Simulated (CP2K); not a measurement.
# Li2S: 6 runs along one coordinate

System: Li2S (3 atoms in the cell).
Method: Kohn-Sham DFT of a periodic cell, LDA, GTH-PADE with UZH-DZVP basis, no spin polarisation (CP2K 2026.2).

The 6 runs differ only in the geometry, by an even scaling of the cell at fixed fractional positions. The structure derives from an entry of the Crystallography Open Database.

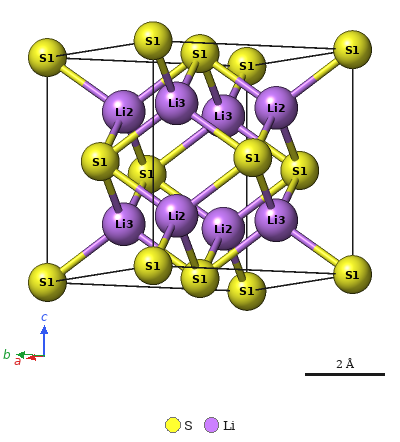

Figure 1. The structure of run 4 (ball-and-stick view of the cell 4 times as large as that of the calculation, set on its symmetry axes, seen at an oblique angle; atoms are numbered from 1 in the order of the input). An atom can appear more than once, as a periodic image.

### Input of run 4
```
&GLOBAL
  PROJECT li2s_eos
  RUN_TYPE ENERGY_FORCE
  PRINT_LEVEL LOW
&END GLOBAL
&FORCE_EVAL
  METHOD QS
  STRESS_TENSOR ANALYTICAL
  &DFT
    BASIS_SET_FILE_NAME BASIS_MOLOPT_UZH
    POTENTIAL_FILE_NAME GTH_POTENTIALS
    WFN_RESTART_FILE_NAME previous-RESTART.kp
    &MGRID
      CUTOFF 450
      REL_CUTOFF 60
      NGRIDS 5
    &END MGRID
    &QS
      METHOD GPW
      EPS_DEFAULT 1.0E-9
    &END QS
    &KPOINTS
      SCHEME MONKHORST-PACK 8 8 8
      GAMMA_CENTERED T
      SYMMETRY T
      SYMMETRY_BACKEND SPGLIB
    &END KPOINTS
    &SCF
      SCF_GUESS RESTART
      EPS_SCF 1.0E-6
      MAX_SCF 100
      ADDED_MOS 12
      CHOLESKY OFF
      EPS_EIGVAL 1.0E-7
      &DIAGONALIZATION ON
        ALGORITHM STANDARD
      &END DIAGONALIZATION
      &MIXING ON
        METHOD BROYDEN_MIXING
        ALPHA 0.4
        BETA 1.5
        NBUFFER 8
      &END MIXING
      &SMEAR ON
        METHOD FERMI_DIRAC
        ELECTRONIC_TEMPERATURE [K] 116.045
      &END SMEAR
    &END SCF
    &XC
      &XC_FUNCTIONAL
        &LDA_X
        &END LDA_X
        &LDA_C_PW
        &END LDA_C_PW
      &END XC_FUNCTIONAL
    &END XC
    &PRINT
      &KPOINTS ON
      &END KPOINTS
      &MULLIKEN ON
      &END MULLIKEN
      &MO ON
        ENERGIES T
        OCCUPATION_NUMBERS T
        &EACH
          QS_SCF 0
        &END EACH
        ADD_LAST NUMERIC
      &END MO
    &END PRINT
  &END DFT
  &SUBSYS
    &CELL
      A 4.0493718538 0.0000000000 0.0000000000
      B 2.0246859269 3.5068588948 0.0000000000
      C 2.0246859269 1.1689529649 3.3062982735
      PERIODIC XYZ
    &END CELL
    &COORD
      SCALED
      S   0.0000000000 0.0000000000 0.0000000000
      Li  0.7500000000 0.7500000000 0.7500000000
      Li  0.2500000000 0.2500000000 0.2500000000
    &END COORD
    &KIND S
      BASIS_SET DZVP-MOLOPT-PBE-GTH-q6
      POTENTIAL GTH-PADE-q6
    &END KIND
    &KIND Li
      BASIS_SET DZVP-MOLOPT-PBE-GTH-q3
      POTENTIAL GTH-PADE-q3
    &END KIND
    &PRINT
      &ATOMIC_COORDINATES ON
      &END ATOMIC_COORDINATES
      &CELL ON
      &END CELL
    &END PRINT
  &END SUBSYS
  &PRINT
    &FORCES ON
    &END FORCES
    &STRESS_TENSOR ON
    &END STRESS_TENSOR
  &END PRINT
&END FORCE_EVAL
```

Command:
```bash
OMP_NUM_THREADS=2 cp2k.psmp -i li2s_eos.inp -o li2s_eos.out
```

Run 3 differs from it as follows:
```diff
-      A 4.0493718538 0.0000000000 0.0000000000
-      B 2.0246859269 3.5068588948 0.0000000000
-      C 2.0246859269 1.1689529649 3.3062982735
+      A 3.9957314736 0.0000000000 0.0000000000
+      B 1.9978657368 3.4604049628 0.0000000000
+      C 1.9978657368 1.1534683209 3.2625010864
```

### Results, with one run withheld

```tsv
run	volume per atom (Å³)	free energy per atom, from the lowest run given (meV)	pressure (GPa)	gap on the mesh (eV)
1	14.423	0.09	0.52	3.49
2	14.730	0.00	−0.41	3.51
3	15.037	?	?	?
4	15.650	9.28	−2.70	3.55
5	15.957	15.05	−3.33	3.56
6	16.264	21.90	−3.90	3.56
```

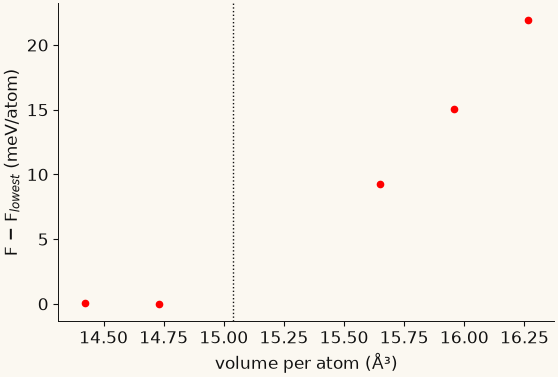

Figure 2. Free energy per atom of the runs given; the dotted line marks run 3.

Fit the runs given and predict run 3.

A cubic polynomial in V^(−2/3) (the Birch–Murnaghan form), fitted to the 5 runs given, misses them by at most 0.01 meV per atom. With x = V^(−2/3) − 0.16171 Å⁻², it reads F = 5.2077 − 1866.7 x + 1.6085e+05 x² + 1.2737e+05 x³ (meV per atom). At run 3 it gives 1.62 meV per atom, and the run itself gives 1.64. The slope of the fit gives a pressure −dF/dV of −1.26 GPa there, and the run prints −1.24 GPa. The fit has its minimum at 14.591 Å³ per atom, where V d²F/dV² gives 44.6 GPa: the bulk modulus at this level, since symmetry fixes the shape and the positions. The gap on the mesh goes, without turning, from 3.49 eV in run 1 to 3.56 eV in run 6; run 3 has 3.52 eV. These are gaps of this functional on this mesh, which can miss the band edges; they aren't the measured gap.

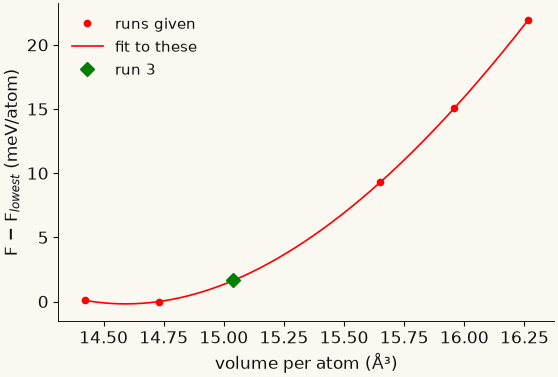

Figure 3. The fit and the withheld run.

### Some lines of the output (run 3)
```
[...]
 MO| Band gap:            0.233283 a.u.          6.347947 eV
 MO| Band gap:            0.235155 a.u.          6.398896 eV
 MO| Band gap:            0.218788 a.u.          5.953529 eV
 MO| Band gap:            0.195419 a.u.          5.317618 eV
 MO| Band gap:            0.200064 a.u.          5.444011 eV
 MO| Band gap:            0.224036 a.u.          6.096332 eV
 MO| Band gap:            0.246317 a.u.          6.702628 eV
 MO| Band gap:            0.254246 a.u.          6.918376 eV
 MO| Band gap:            0.227786 a.u.          6.198371 eV
 MO| Band gap:            0.227412 a.u.          6.188190 eV
 MO| Band gap:            0.223788 a.u.          6.089594 eV
 MO| Band gap:            0.249812 a.u.          6.797736 eV
 MO| Band gap:            0.271464 a.u.          7.386906 eV
 MO| Band gap:            0.252823 a.u.          6.879670 eV
```

Cost: 6 timed runs behind this (LDA single point; inputs of 3 atoms) took 6.8 to 7.7 s of wall time each (median 7.4 s), on 2 threads of AMD EPYC 9R45 (Zen 5). The hosts were shared with other jobs.
